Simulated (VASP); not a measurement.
**Run report: NaH, single-point calculation**

- system: NaH (2 atoms in the cell)
- method: DFT, plane waves, PAW, settings varied from a PBE run (VASP 6.6.1)

The structure derives from an entry of the Crystallography Open Database. The geometry comes from this level: r2SCAN (a point of a series of strains).

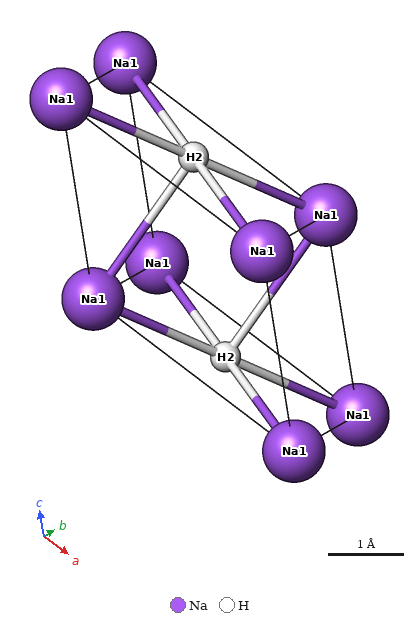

Figure 1. The structure (ball-and-stick view of the reduced cell, seen slightly off an axis; atoms are numbered from 1 in the order of the input). An atom can appear more than once, as a periodic image. Near neighbours in the periodic cell (some may lie outside the picture): Na has 6 H at 2.40 to 2.41 Å; H has 6 Na at 2.40 to 2.41 Å.

Results in brief:

| quantity | value |
| --- | --- |
| outcome | converged |
| space group (tolerance 0.01 Å) | I4/mmm (139) |
| electrons treated | 8 |
| free energy | −5.0884 eV |
| Fermi energy | −0.609 eV |
| band gap | 3.81 eV |
| pressure | 0.35 GPa |
| largest force (length of the vector) | under 0.001 eV/Å |
| hardware | 1 CPU thread, shared host |
| wall time | 11 s |
| peak memory | 0.13 GiB |

Settings noted for this run: LASPH = .FALSE.; AMIX = 0.2; BMIX = 0.0001; PREC = Medium; NELM = 75. These settings are looser than, or depart from, a standard set-up, so the numbers are not reference values for this system.

INCAR:
```
ENCUT = 520.000000
SIGMA = 0.020000
EDIFF = 1.00e-07
GGA = PE
IBRION = -1
ISIF = 2
ISMEAR = -1
NBANDS = 11
NSW = 0
LCHARG = .FALSE.
LWAVE = .FALSE.
LREAL = .FALSE.
LASPH = .FALSE.
AMIX = 0.2
BMIX = 0.0001
PREC = Medium
NELM = 75
```

KPOINTS:
```
KPOINTS created by Atomic Simulation Environment
0
Gamma
10 10 10
0 0 0
```

POSCAR:
```
Na H
 1.0000000000000000
     0.0000000000000000    2.3975116422000000    2.3975116422000000
     2.4085401958000001    0.0000000000000000    2.3975116422000000
     2.4085401958000001    2.3975116422000000    0.0000000000000000
 Na  H
   1   1
Cartesian
  0.0000000000000000  0.0000000000000000  0.0000000000000000
  2.4085401958000001  2.3975116422000000  2.3975116422000000
```

Launch command:
```bash
mpirun -np 1 vasp_std
```

OSZICAR:
```
N       E                     dE             d eps       ncg     rms          rms(c)
DAV:   1     0.375212899290E+02    0.37521E+02   -0.45641E+03  2259   0.742E+02
DAV:   2    -0.418329823184E+01   -0.41705E+02   -0.41016E+02  2322   0.197E+02
DAV:   3    -0.550841952969E+01   -0.13251E+01   -0.13232E+01  2716   0.336E+01
DAV:   4    -0.551705797431E+01   -0.86384E-02   -0.86377E-02  2569   0.273E+00
DAV:   5    -0.551713109285E+01   -0.73119E-04   -0.73117E-04  2613   0.258E-01    0.320E+00
DAV:   6    -0.529313401483E+01    0.22400E+00   -0.10863E-01  2678   0.167E+00    0.222E+00
DAV:   7    -0.508424433640E+01    0.20889E+00   -0.65897E-01  2555   0.367E+00    0.357E-01
DAV:   8    -0.508791255105E+01   -0.36682E-02   -0.17350E-02  2520   0.152E+00    0.143E-01
DAV:   9    -0.508844369865E+01   -0.53115E-03   -0.17048E-03  2544   0.280E-01    0.611E-02
DAV:  10    -0.508836546695E+01    0.78232E-04   -0.41288E-04  2814   0.333E-01    0.307E-02
DAV:  11    -0.508837912692E+01   -0.13660E-04   -0.20807E-05  2513   0.213E-02    0.110E-02
DAV:  12    -0.508838424675E+01   -0.51198E-05   -0.83479E-06  2585   0.110E-02    0.133E-03
DAV:  13    -0.508838460139E+01   -0.35464E-06   -0.24122E-07  2554   0.348E-03    0.251E-04
DAV:  14    -0.508838461244E+01   -0.11054E-07   -0.24468E-09  1317   0.318E-04
   1 F= -.50883846E+01 E0= -.50883846E+01  d E =-.108650E-11
```

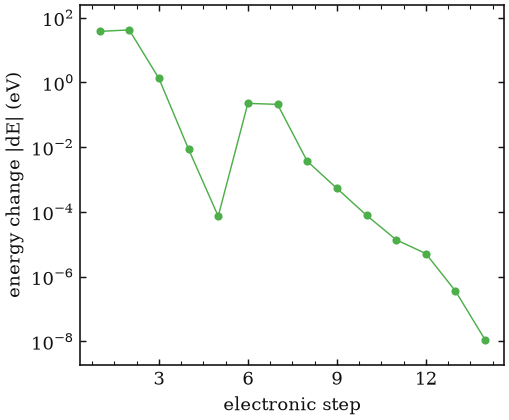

Figure 2. Convergence of the self-consistent field: energy change |dE| against the electronic step. It takes 14 electronic steps. The density is held fixed in the first few steps, and dE rises again when its update begins.

Parts of OUTCAR:
```
k-points           NKPTS =    102   k-points in BZ     NKDIM =    102   number of bands    NBANDS=     11

   NELECT =       8.0000    total number of electrons

   dimension x,y,z NGX =    20 NGY =   20 NGZ =   20
   dimension x,y,z NGXF=    24 NGYF=   24 NGZF=   24

  energy-cutoff  :      520.00
  volume of cell :       27.69
      direct lattice vectors                 reciprocal lattice vectors
     0.000000000  2.397511642  2.397511642    -0.207594626  0.208549561  0.208549561
     2.408540196  0.000000000  2.397511642     0.207594626 -0.208549561  0.208549561
     2.408540196  2.397511642  0.000000000     0.207594626  0.208549561 -0.208549561

 k-points in reciprocal lattice and weights: KPOINTS created by Atomic Simulation Env
   0.00000000  0.00000000  0.00000000       0.001
   0.10000000  0.00000000  0.00000000       0.008
   0.20000000  0.00000000  0.00000000       0.008
   0.30000000 -0.00000000 -0.00000000       0.008
   0.40000000 -0.00000000 -0.00000000       0.008
   0.50000000 -0.00000000 -0.00000000       0.004
   0.10000000  0.10000000  0.00000000       0.004
   0.20000000  0.10000000  0.00000000       0.016
   0.30000000  0.10000000 -0.00000000       0.016
   0.40000000  0.10000000 -0.00000000       0.016
   0.50000000  0.10000000  0.00000000       0.016
  -0.40000000  0.10000000  0.00000000       0.016
  -0.30000000  0.10000000  0.00000000       0.016
  -0.20000000  0.10000000  0.00000000       0.016
  -0.10000000  0.10000000 -0.00000000       0.008
   0.20000000  0.20000000  0.00000000       0.004
   0.30000000  0.20000000 -0.00000000       0.016
   0.40000000  0.20000000 -0.00000000       0.016
   0.50000000  0.20000000  0.00000000       0.016
  -0.40000000  0.20000000  0.00000000       0.016
  -0.30000000  0.20000000  0.00000000       0.016
  -0.20000000  0.20000000 -0.00000000       0.008
   0.30000000  0.30000000  0.00000000       0.004
   0.40000000  0.30000000  0.00000000       0.016
   0.50000000  0.30000000  0.00000000       0.016
  -0.40000000  0.30000000  0.00000000       0.016
  -0.30000000  0.30000000 -0.00000000       0.008
   0.40000000  0.40000000  0.00000000       0.004
   0.50000000  0.40000000  0.00000000       0.016
  -0.40000000  0.40000000  0.00000000       0.008
   0.50000000  0.50000000  0.00000000       0.002
   0.00000000  0.10000000  0.10000000       0.002
   0.20000000  0.10000000  0.10000000       0.004
   0.30000000  0.10000000  0.10000000       0.008
   0.40000000  0.10000000  0.10000000       0.008
   0.50000000  0.10000000  0.10000000       0.008
  -0.40000000  0.10000000  0.10000000       0.008
  -0.30000000  0.10000000  0.10000000       0.008
  -0.20000000  0.10000000  0.10000000       0.008
  -0.10000000  0.10000000  0.10000000       0.008
   0.30000000  0.20000000  0.10000000       0.008
   0.40000000  0.20000000  0.10000000       0.016
   0.50000000  0.20000000  0.10000000       0.016
  -0.40000000  0.20000000  0.10000000       0.016
  -0.30000000  0.20000000  0.10000000       0.016
  -0.20000000  0.20000000  0.10000000       0.016
  -0.10000000  0.20000000  0.10000000       0.008
   0.20000000  0.30000000  0.10000000       0.008
   0.40000000  0.30000000  0.10000000       0.008
   0.50000000  0.30000000  0.10000000       0.016
  -0.40000000  0.30000000  0.10000000       0.016
  -0.30000000  0.30000000  0.10000000       0.016
  -0.20000000  0.30000000  0.10000000       0.008
   0.20000000  0.40000000  0.10000000       0.016
   0.30000000  0.40000000  0.10000000       0.008
   0.50000000  0.40000000  0.10000000       0.008
  -0.40000000  0.40000000  0.10000000       0.016
  -0.30000000  0.40000000  0.10000000       0.008
   0.20000000  0.50000000  0.10000000       0.016
   0.30000000  0.50000000  0.10000000       0.016
   0.40000000  0.50000000  0.10000000       0.008
  -0.40000000  0.50000000  0.10000000       0.004
   0.20000000 -0.40000000  0.10000000       0.008
   0.30000000 -0.40000000  0.10000000       0.016
   0.40000000 -0.40000000  0.10000000       0.016
   0.50000000 -0.40000000  0.10000000       0.004
   0.30000000 -0.30000000  0.10000000       0.016
   0.40000000 -0.30000000  0.10000000       0.008
   0.30000000 -0.20000000  0.10000000       0.008
   0.00000000  0.20000000  0.20000000       0.002
   0.40000000  0.20000000  0.20000000       0.004
   0.50000000  0.20000000  0.20000000       0.008
  -0.40000000  0.20000000  0.20000000       0.008
  -0.30000000  0.20000000  0.20000000       0.008
  -0.20000000  0.20000000  0.20000000       0.008
  -0.10000000  0.20000000  0.20000000       0.008
   0.50000000  0.30000000  0.20000000       0.008
  -0.40000000  0.30000000  0.20000000       0.016
  -0.30000000  0.30000000  0.20000000       0.016
  -0.20000000  0.30000000  0.20000000       0.016
  -0.10000000  0.30000000  0.20000000       0.008
  -0.40000000  0.40000000  0.20000000       0.008
  -0.30000000  0.40000000  0.20000000       0.016
  -0.20000000  0.40000000  0.20000000       0.008
  -0.30000000  0.50000000  0.20000000       0.004
   0.40000000 -0.40000000  0.20000000       0.008
   0.40000000 -0.30000000  0.20000000       0.008
   0.50000000 -0.30000000  0.20000000       0.004
   0.00000000  0.30000000  0.30000000       0.002
  -0.40000000  0.30000000  0.30000000       0.004
  -0.30000000  0.30000000  0.30000000       0.008
  -0.20000000  0.30000000  0.30000000       0.008
  -0.10000000  0.30000000  0.30000000       0.008
  -0.30000000  0.40000000  0.30000000       0.008
  -0.20000000  0.40000000  0.30000000       0.016
  -0.10000000  0.40000000  0.30000000       0.008
  -0.20000000  0.50000000  0.30000000       0.004
   0.00000000  0.40000000  0.40000000       0.002
  -0.20000000  0.40000000  0.40000000       0.004
  -0.10000000  0.40000000  0.40000000       0.008
  -0.10000000  0.50000000  0.40000000       0.004
   0.00000000  0.50000000  0.50000000       0.001

 E-fermi :  -0.6089

 k-point     1 :       0.0000    0.0000    0.0000
  band No.  band energies     occupation
      1     -23.1234      2.00000
      2     -23.1218      2.00000
      3     -23.1216      2.00000
      4      -4.7250      2.00000
      5       9.5302      0.00000
      6      14.6711      0.00000
      7      14.6946      0.00000
      8      14.6952      0.00000
      9      15.5886      0.00000
     10      15.5943      0.00000
     11      15.5945      0.00000

 k-point     2 :       0.1000    0.0000    0.0000
  band No.  band energies     occupation
      1     -23.1320      2.00000
      2     -23.1241      2.00000
      3     -23.1228      2.00000
      4      -4.5499      2.00000
      5       8.9526      0.00000
      6      12.5496      0.00000
      7      14.0590      0.00000
      8      14.0842      0.00000
      9      16.3400      0.00000
     10      16.3440      0.00000
     11      16.4991      0.00000

 k-point     3 :       0.2000    0.0000    0.0000
  band No.  band energies     occupation
      1     -23.1572      2.00000
      2     -23.1272      2.00000
      3     -23.1257      2.00000
      4      -4.0412      2.00000
      5       7.2905      0.00000
      6      11.0274      0.00000
      7      13.3430      0.00000
      8      13.3833      0.00000
      9      16.7795      0.00000
     10      16.8427      0.00000
     11      17.5125      0.00000

 k-point     4 :       0.3000   -0.0000   -0.0000
  band No.  band energies     occupation
      1     -23.1880      2.00000
      2     -23.1310      2.00000
      3     -23.1293      2.00000
      4      -3.2612      2.00000
      5       5.2342      0.00000
      6      10.3033      0.00000
      7      12.8243      0.00000
      8      12.8784      0.00000
      9      16.1877      0.00000
     10      16.2767      0.00000
     11      18.2162      0.00000

 k-point     5 :       0.4000   -0.0000   -0.0000
  band No.  band energies     occupation
      1     -23.2126      2.00000
      2     -23.1341      2.00000
      3     -23.1322      2.00000
      4      -2.3849      2.00000
      5       3.4978      0.00000
      6       9.9603      0.00000
      7      12.5146      0.00000
      8      12.5789      0.00000
      9      15.6643      0.00000
     10      15.7501      0.00000
     11      18.1958      0.00000

 [... the levels of 96 k-points are left out ...]

 k-point   102 :       0.0000    0.5000    0.5000
  band No.  band energies     occupation
      1     -23.2122      2.00000
      2     -23.1551      2.00000
      3     -23.1549      2.00000
      4      -1.2506      2.00000
      5       3.5841      0.00000
      6       9.0802      0.00000
      7       9.7734      0.00000
      8       9.7736      0.00000
      9      10.9206      0.00000
     10      22.9476      0.00000
     11      24.7995      0.00000

  Total        0.0418050      0.0707277      0.0707277      0.0000000      0.0000000      0.0000000
  in kB        2.4189878      4.0925585      4.0925585      0.0000000      0.0000000      0.0000000
  external PRESSURE =       3.5347016 kB  Pullay stress =       0.0000000 kB

 POSITION                                       TOTAL-FORCE (eV/Angst)
 -----------------------------------------------------------------------------------
      0.00000      0.00000      0.00000         0.000000      0.000000      0.000000
      2.40854      2.39751      2.39751         0.000000      0.000000     -0.000000
 -----------------------------------------------------------------------------------
    total drift:                               -0.000000      0.000000      0.000000

  FREE ENERGIE OF THE ION-ELECTRON SYSTEM (eV)
  ---------------------------------------------------
  free  energy   TOTEN  =        -5.0883846124 eV

  energy  without entropy=       -5.0883846124  energy(sigma->0) =       -5.08838461
```

Hardware used: one MPI rank of Intel Xeon Platinum 8488C. The machine was shared with other jobs.
